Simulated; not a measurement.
# Run report: WTe2, single-point calculation (part 2 of 3)

Continued. System: WTe2 (slab, 18 atoms in the cell). Method: DFT PBE+D3(BJ), spin-orbit coupling, plane waves, PAW; cutoff 420 eV, 10×6×1 k-mesh, Gaussian smearing of 0.1 eV. The structure derives from an entry of the Crystallography Open Database.

Geometry of the input (Å; fractional positions):
```
3.4724  0.0000  0.0000
0.0000  6.2604  0.0000
0.0000  0.0000  61.6550
Te 0.5000  0.1992  0.3549
Te 0.0000  0.7053  0.3648
W  0.0000  0.0998  0.3871
W  0.5000  0.4561  0.3906
Te 0.5000  0.8506  0.4124
Te 0.0000  0.3545  0.4229
Te 0.0000  0.8015  0.4659
Te 0.5000  0.2958  0.4765
W  0.5000  0.9007  0.4982
W  0.0000  0.5451  0.5018
Te 0.0000  0.1497  0.5235
Te 0.5000  0.6467  0.5341
Te 0.5000  0.2008  0.5771
Te 0.0000  0.7088  0.5876
W  0.0000  0.1024  0.6094
W  0.5000  0.4587  0.6128
Te 0.5000  0.8525  0.6352
Te 0.0000  0.3599  0.6451
```

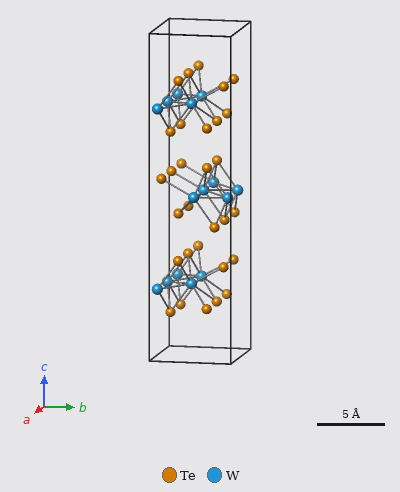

Fig. 1: The input geometry (ball-and-stick view of the 2 × 1 repeat of the cell, with the vacuum cut short, seen slightly off an axis).

### Log, continued
```
SCF iter   1: F=—  HF=-146262.253460 eV  |F-HF|=—  |Δ(HF+E_count)|=         —  Δρ=1.99e-2  dr2=2.25e1  dr2_m=0.00e0 (ungated)  ethr=3.10e-3  |M|=0.00e0 ∫|m|=0.00e0 μB  |m|>n=0.0e0 m-floor=0.0e0 τ_xc=0.0e0  β_m=1.00  ⟨swp⟩=11.8  Hψ=35246  notcnv=0
preconditioner: auto → LDOS  [metal: Δε(μ)=0.043 eV  Ē_g=5.802 eV  σ=0.100 eV  W_gap=0.23  n_scr=206 (ndim 8)  ℏωp=10.5 eV  f_vac=0.654  D(μ)=4.56/eV (n_scr^D=14)  β→1.0]
spin=Noncollinear: LDOS preconditioning applied to the charge; magnetization (m_x, m_y, m_z) channels mix plain (no charge-response kernel on spin).
SCF iter   2: F=—  HF=-146267.369577 eV  |F-HF|=—  |Δ(HF+E_count)|=    5.12e0  Δρ=2.77e-2  dr2=6.29e1  dr2_m=0.00e0 (ungated)  ethr=3.10e-3  |M|=0.00e0 ∫|m|=0.00e0 μB  |m|>n=0.0e0 m-floor=0.0e0 τ_xc=0.0e0  β_m=0.55  ⟨swp⟩=9.1  Hψ=19747  notcnv=0  defer=150  recentre
SCF iter   3: F=—  HF=-146259.189484 eV  |F-HF|=—  |Δ(HF+E_count)|=    8.18e0  Δρ=6.79e-3  dr2=1.98e0  dr2_m=0.00e0 (ungated)  ethr=3.10e-3  |M|=0.00e0 ∫|m|=0.00e0 μB  |m|>n=0.0e0 m-floor=0.0e0 τ_xc=0.0e0  β_m=0.71  ⟨swp⟩=8.6  Hψ=19272  notcnv=0  defer=107
SCF iter   4: F=—  HF=-146258.888995 eV  |F-HF|=—  |Δ(HF+E_count)|=   3.00e-1  Δρ=1.82e-3  dr2=2.22e-1  dr2_m=0.00e0 (ungated)  ethr=7.18e-4  |M|=0.00e0 ∫|m|=0.00e0 μB  |m|>n=0.0e0 m-floor=0.0e0 τ_xc=0.0e0  β_m=0.60  ⟨swp⟩=6.3  Hψ=16314  notcnv=0  defer=98
SCF iter   5: F=—  HF=-146258.857834 eV  |F-HF|=—  |Δ(HF+E_count)|=   3.12e-2  Δρ=6.39e-4  dr2=3.41e-2  dr2_m=0.00e0 (ungated)  ethr=8.03e-5  |M|=0.00e0 ∫|m|=0.00e0 μB  |m|>n=0.0e0 m-floor=0.0e0 τ_xc=0.0e0  β_m=0.53  ⟨swp⟩=4.5  Hψ=15921  notcnv=0  defer=66
SCF iter   6: F=—  HF=-146258.855261 eV  |F-HF|=—  |Δ(HF+E_count)|=   2.57e-3  Δρ=2.42e-4  dr2=4.26e-3  dr2_m=0.00e0 (ungated)  ethr=1.23e-5  |M|=0.00e0 ∫|m|=0.00e0 μB  |m|>n=0.0e0 m-floor=0.0e0 τ_xc=0.0e0  β_m=0.47  ⟨swp⟩=3.7  Hψ=11502  notcnv=0  defer=59
SCF iter   7: F=—  HF=-146258.855084 eV  |F-HF|=—  |Δ(HF+E_count)|=   1.77e-4  Δρ=1.04e-4  dr2=3.41e-4  dr2_m=0.00e0 (ungated)  ethr=1.54e-6  |M|=0.00e0 ∫|m|=0.00e0 μB  |m|>n=0.0e0 m-floor=0.0e0 τ_xc=0.0e0  β_m=0.47  ⟨swp⟩=3.6  Hψ=11520  notcnv=0  defer=59
SCF iter   8: F=—  HF=-146258.855146 eV  |F-HF|=—  |Δ(HF+E_count)|=   6.20e-5  Δρ=4.47e-5  dr2=6.35e-5  dr2_m=0.00e0 (ungated)  ethr=1.24e-7  |M|=0.00e0 ∫|m|=0.00e0 μB  |m|>n=0.0e0 m-floor=0.0e0 τ_xc=0.0e0  β_m=0.50  ⟨swp⟩=4.0  Hψ=15455  notcnv=0  defer=59
SCF iter   9: F=—  HF=-146258.855525 eV  |F-HF|=—  |Δ(HF+E_count)|=   3.79e-4  Δρ=1.55e-5  dr2=4.69e-6  dr2_m=0.00e0 (ungated)  ethr=2.30e-8  |M|=0.00e0 ∫|m|=0.00e0 μB  |m|>n=0.0e0 m-floor=0.0e0 τ_xc=0.0e0  β_m=0.49  ⟨swp⟩=3.0  Hψ=11846  notcnv=0  defer=59
SCF iter  10: F=—  HF=-146258.855530 eV  |F-HF|=—  |Δ(HF+E_count)|=   5.00e-6  Δρ=5.94e-6  dr2=1.10e-6  dr2_m=0.00e0 (ungated)  ethr=1.70e-9  |M|=0.00e0 ∫|m|=0.00e0 μB  |m|>n=0.0e0 m-floor=0.0e0 τ_xc=0.0e0  β_m=0.48  ⟨swp⟩=3.7  Hψ=15377  notcnv=0  defer=59
SCF iter  11: F=—  HF=-146258.855530 eV  |F-HF|=—  |Δ(HF+E_count)|=   2.98e-7  Δρ=2.73e-6  dr2=1.46e-7  dr2_m=0.00e0 (ungated)  ethr=3.98e-10  |M|=0.00e0 ∫|m|=0.00e0 μB  |m|>n=0.0e0 m-floor=0.0e0 τ_xc=0.0e0  β_m=0.51  ⟨swp⟩=3.7  Hψ=13040  notcnv=0  defer=59
SCF iter  12: F=-146258.855530 eV  HF=-146258.855530 eV  |F-HF|=9.75e-9  |Δ(HF+E_count)|=   7.68e-8  Δρ=9.33e-7  dr2=1.64e-8  dr2_m=0.00e0 (ungated)  ethr=3.62e-11  |M|=0.00e0 ∫|m|=0.00e0 μB  |m|>n=0.0e0 m-floor=0.0e0 τ_xc=0.0e0  ⟨swp⟩=36.2  Hψ=25719  notcnv=0
SCF 1 converged in 12 iterations: F = -146258.855530 eV  dr2 = 1.64e-8
  greatest PAW one-centre occupation: 0.999 electrons in one spin orbital (limit 2), on the W atom at site 3 (counted from 0), in its partial waves of l = 0
NSCF: frozen V_eff on 41 k-points
WARN: The input density's exchange-correlation potential varies sharply where the density is thin. Do not read a vacuum level from v_tot or v_xc, or from such a field of the output density. On a cell that repeats whose density bears no net charge and no dipole along the vacuum's axis use v_es (v_loc + v_h of the components); under efield.dipole_correction with no amplitude use v_es + v_field, which holds any external_charges[].barrier, or the levels of the report's work_function block, which leave it out; under a non-zero efield.amplitude the vacuum is tilted and has no level; on a cell that repeats and bears such a dipole with no correction it is tilted too, and efield.dipole_correction with no amplitude gives each side of its ramp a level where efield: is served; in a cell that repeats whose density bears a net charge (total_charge, or a fill off its count) it is curved and has none; of a slab under crystal.periodic whose density bears no net charge use v_es, which has a level on each side, short of where the two are joined; of another it falls or rises all the way out and has none; of a slab beside external_charges read slab_vacuum_level instead, which it has where they leave it neutral. The grid or the basis barely resolves most such structure, and the values can differ between equally converged runs; as a rule a tighter scf.convergence.dr2_threshold does not remove it. Where the density itself ripples (under the LDA too) a higher basis.ecutwfc lessens it. The files hold the spikes' plane waves up to the density's cutoff. Files: v_tot and the like, and their columns of v_z.tsv (output.write_potential); v_xc and the like, and their columns of v_comp_z.tsv (output.write_potential_components); where files of the output density stand in their place, no point of their own thin density is over the threshold below, and this is of outcome.potential() and, of a run that writes arrays (npy), the arrays of these names. Measured: with its Gaussian average of σ = 0.25 Å subtracted twice, the exchange-correlation potential is over 0.1 eV at 6661 of the grid points where the equally averaged density (valence and model cores) is under 1e-3 e/Å³, and 2.02 eV at the most among them, at an averaged density of 7.4e-4 e/Å³. See output.write_potential in the manual, Limitations
SCF converged after 12 iterations
Magnetization: |M| = 0.0000 μB,  M = (+0.0000, +0.0000, +0.0000) μB
Absolute magnetization: 0.0000 μB (∫|m|)
  site 0: m = (+0.0000, +0.0000, +0.0000) μB, |m| = 0.0000 μB  (R = 1.12 Å)
  site 1: m = (+0.0000, +0.0000, +0.0000) μB, |m| = 0.0000 μB  (R = 1.17 Å)
  site 2: m = (+0.0000, +0.0000, +0.0000) μB, |m| = 0.0000 μB  (R = 1.12 Å)
  site 3: m = (+0.0000, +0.0000, +0.0000) μB, |m| = 0.0000 μB  (R = 1.12 Å)
  site 4: m = (+0.0000, +0.0000, +0.0000) μB, |m| = 0.0000 μB  (R = 1.16 Å)
  site 5: m = (+0.0000, +0.0000, +0.0000) μB, |m| = 0.0000 μB  (R = 1.12 Å)
  site 6: m = (+0.0000, +0.0000, +0.0000) μB, |m| = 0.0000 μB  (R = 1.12 Å)
  site 7: m = (+0.0000, +0.0000, +0.0000) μB, |m| = 0.0000 μB  (R = 1.16 Å)
  site 8: m = (+0.0000, +0.0000, +0.0000) μB, |m| = 0.0000 μB  (R = 1.12 Å)
  site 9: m = (+0.0000, +0.0000, +0.0000) μB, |m| = 0.0000 μB  (R = 1.12 Å)
  site 10: m = (+0.0000, +0.0000, +0.0000) μB, |m| = 0.0000 μB  (R = 1.16 Å)
  site 11: m = (+0.0000, +0.0000, +0.0000) μB, |m| = 0.0000 μB  (R = 1.12 Å)
  site 12: m = (+0.0000, +0.0000, +0.0000) μB, |m| = 0.0000 μB  (R = 1.12 Å)
  site 13: m = (+0.0000, +0.0000, +0.0000) μB, |m| = 0.0000 μB  (R = 1.16 Å)
  site 14: m = (+0.0000, +0.0000, +0.0000) μB, |m| = 0.0000 μB  (R = 1.12 Å)
  site 15: m = (+0.0000, +0.0000, +0.0000) μB, |m| = 0.0000 μB  (R = 1.12 Å)
  site 16: m = (+0.0000, +0.0000, +0.0000) μB, |m| = 0.0000 μB  (R = 1.17 Å)
  site 17: m = (+0.0000, +0.0000, +0.0000) μB, |m| = 0.0000 μB  (R = 1.12 Å)
Free energy (F): -146258.855530 eV
Harris-Foulkes:  -146258.855530 eV  (|F-HF|=9.75e-9)
Internal energy: -146258.839552 eV  (E = F + TS)
E sigma→0 (E₀):  -146258.847541 eV
Entropy (-TS):   -0.015978 eV (-0.888 meV/atom)
Fermi energy:    -4.298443 eV
--- Per-component energies (eV) ---
  E_band       = -8451.768800
  E_kinetic    = 4884.696258
  E_local      = -2779423.333255  (includes V_loc(G=0)·N_el)
  E_nonlocal   = -3734.077963
  E_hartree    = 1388912.056104
  E_xc         = -3097.363480
  E_vxc        = -2689.594297  (∫ρ·V_xc dr)
  E_paw        = -107489.610491  (= ΣΔE_a)
  E_vpaw       = -5313.602454  (= ΣTr[D̂ρ^β])
  E_aug_tail   = -0.002503  (compensation charges beyond the density's cutoff)
  E_ewald      = 1353697.497252
  E_disp       = -8.701475  (pairwise vdW)
  E_smearing   = -0.015978  (= −TS)
  E_closure    = -0.000000  (closes the sum)
  Σ components = -146258.855530   (vs F -146258.855530, Δ=0.00e0)
--- Band table (eV; the first three rows and the last of 24) ---
  k-point 0: bands = ["-78.3140", "-78.3140", "-78.3127", "-78.3127", "-78.2791", "-78.2791", "-78.2751", "-78.2751", "-78.2733", "-78.2733", ... 78 levels left out ..., "-40.7816", "-40.7816", "-40.7744", "-40.7744", "-40.7718", "-40.7718", "-40.7715", "-40.7715", "-40.7644", "-40.7644", "-40.7580", "-40.7580", "-40.7462", "-40.7462", "-40.7440", "-40.7440", "-40.7294", "-40.7294", "-40.7102", "-40.7102", "-40.6668", "-40.6668", "-40.6533", "-40.6533", "-40.6252", "-40.6252", "-40.6189", "-40.6189", "-40.6076",
      "-40.6076", "-40.6005", "-40.6005", "-40.5852", "-40.5852", "-40.5787", "-40.5787", "-40.5766", "-40.5766", "-40.5668", "-40.5668", "-40.5501", "-40.5501", "-40.5423", "-40.5423", "-40.5378", "-40.5378", "-40.5254", "-40.5254", "-40.5106", "-40.5106", "-40.4834", "-40.4834", "-40.4776", "-40.4776", "-40.4352", "-40.4352", "-40.1537", "-40.1537", "-40.1474", "-40.1474", "-40.1123", "-40.1123", "-39.9927", "-39.9927", "-39.9892", "-39.9892", "-39.9849", "-39.9849", "-39.9834",
      "-39.9834", "-39.9549", "-39.9549", "-39.9473", "-39.9473", "-39.7641", "-39.7641", "-39.7609", "-39.7609", "-39.7268", "-39.7268", "-17.8793", "-17.8793", "-17.7152", "-17.7152", "-17.5991", "-17.5991", "-16.7616", "-16.7616", "-16.5155", "-16.5155", "-16.3396", "-16.3396", "-15.8205", "-15.8205", "-15.7345", "-15.7345", "-15.5748", "-15.5748", "-15.4706", "-15.4706", "-15.3793", "-15.3793", "-15.3384", "-15.3384", "-10.7960", "-10.7960", "-10.7132", "-10.7132", "-10.6140",
      "-10.6140", "-10.5029", "-10.5029", "-10.2724", "-10.2724", "-9.7769", "-9.7769", "-9.6485", "-9.6485", "-9.4703", "-9.4703", "-9.2918", "-9.2918", "-8.8517", "-8.8517", "-8.7239", "-8.7239", "-8.6469", "-8.6469", "-8.0169", "-8.0169", "-7.5110", "-7.5110", "-7.2037", "-7.2037", "-7.1160", "-7.1160", "-7.0926", "-7.0926", "-7.0237", "-7.0237", "-6.9640", "-6.9640", "-6.9398", "-6.9398", "-6.9058", "-6.9058", "-6.8731", "-6.8731", "-6.6800",
      "-6.6800", "-6.4478", "-6.4478", "-6.2530", "-6.2530", "-6.1945", "-6.1945", "-6.1368", "-6.1368", "-5.9504", "-5.9504", "-5.8615", "-5.8615", "-5.6633", "-5.6633", "-5.5540", "-5.5540", "-5.2905", "-5.2905", "-5.1494", "-5.1494", "-4.9843", "-4.9843", "-4.9573", "-4.9573", "-4.8761", "-4.8761", "-4.6940", "-4.6940", "-4.5124", "-4.5124", "-4.3767", "-4.3767", "-4.3666", "-4.3666", "-4.3066", "-4.3066", "-4.2897", "-4.2897", "-3.4390",
      "-3.4390", "-3.4091", "-3.4091", "-3.2153", "-3.2153", "-3.1944", "-3.1944", "-3.0757", "-3.0757", "-3.0398", "-3.0398"]
  k-point 1: bands = ["-78.3140", "-78.3140", "-78.3127", "-78.3127", "-78.2791", "-78.2791", "-78.2751", "-78.2751", "-78.2733", "-78.2733", ... 78 levels left out ..., "-40.7817", "-40.7815", "-40.7744", "-40.7743", "-40.7718", "-40.7718", "-40.7715", "-40.7715", "-40.7644", "-40.7644", "-40.7581", "-40.7580", "-40.7462", "-40.7461", "-40.7440", "-40.7439", "-40.7294", "-40.7293", "-40.7102", "-40.7101", "-40.6668", "-40.6665", "-40.6532", "-40.6530", "-40.6252", "-40.6249", "-40.6194", "-40.6194", "-40.6083",
      "-40.6082", "-40.6004", "-40.6002", "-40.5851", "-40.5850", "-40.5789", "-40.5786", "-40.5772", "-40.5772", "-40.5672", "-40.5669", "-40.5507", "-40.5506", "-40.5422", "-40.5419", "-40.5385", "-40.5380", "-40.5260", "-40.5257", "-40.5112", "-40.5106", "-40.4841", "-40.4838", "-40.4781", "-40.4776", "-40.4357", "-40.4352", "-40.1476", "-40.1475", "-40.1411", "-40.1409", "-40.1060", "-40.1057", "-39.9936", "-39.9932", "-39.9900", "-39.9897", "-39.9856", "-39.9852", "-39.9841",
      "-39.9835", "-39.9556", "-39.9555", "-39.9480", "-39.9477", "-39.7679", "-39.7679", "-39.7650", "-39.7648", "-39.7308", "-39.7306", "-17.7831", "-17.7830", "-17.6196", "-17.6191", "-17.5027", "-17.5019", "-16.7094", "-16.7086", "-16.4768", "-16.4764", "-16.3275", "-16.3262", "-16.0300", "-16.0295", "-15.9123", "-15.9120", "-15.7915", "-15.7889", "-15.5499", "-15.5498", "-15.4223", "-15.4222", "-15.3612", "-15.3595", "-10.9241", "-10.9230", "-10.6355", "-10.6354", "-10.5693",
      "-10.5667", "-10.0034", "-10.0002", "-9.9176", "-9.9148", "-9.7126", "-9.7106", "-9.4530", "-9.4527", "-9.4189", "-9.4130", "-9.2312", "-9.2228", "-8.8877", "-8.8714", "-8.6638", "-8.6488", "-8.5462", "-8.5391", "-8.0020", "-7.9839", "-7.6690", "-7.6630", "-7.4289", "-7.4283", "-7.1363", "-7.1300", "-7.0765", "-7.0680", "-7.0463", "-7.0404", "-6.8983", "-6.8980", "-6.8629", "-6.8589", "-6.8298", "-6.8276", "-6.7954", "-6.7927", "-6.7218",
      "-6.7180", "-6.6115", "-6.6012", "-6.4720", "-6.4474", "-6.3468", "-6.3342", "-6.2721", "-6.2463", "-5.9182", "-5.8939", "-5.8485", "-5.8435", "-5.6820", "-5.6712", "-5.6369", "-5.6022", "-5.3038", "-5.2777", "-5.2113", "-5.2011", "-5.0397", "-5.0238", "-5.0007", "-4.9994", "-4.9498", "-4.9408", "-4.7437", "-4.6906", "-4.6131", "-4.6082", "-4.5382", "-4.5270", "-4.5137", "-4.5009", "-4.4666", "-4.4579", "-4.3540", "-4.3430", "-3.6404",
      "-3.6367", "-3.5621", "-3.5619", "-3.4335", "-3.4283", "-3.3212", "-3.3038", "-3.1975", "-3.1945", "-3.1526", "-3.1326"]
```

Run time: the run behind this (18 atoms in its input) took 21 min (wall time) on 8 threads of Intel Xeon Platinum 8559C (Emerald Rapids), with a peak memory of 20 GiB. Launch command: `dft run input.yaml --threads 8 --pin off --max-ram 22528MiB --backend cpu --events-out ev --progress --plain --runs-dir out`. The host was shared, and the program was a development build.
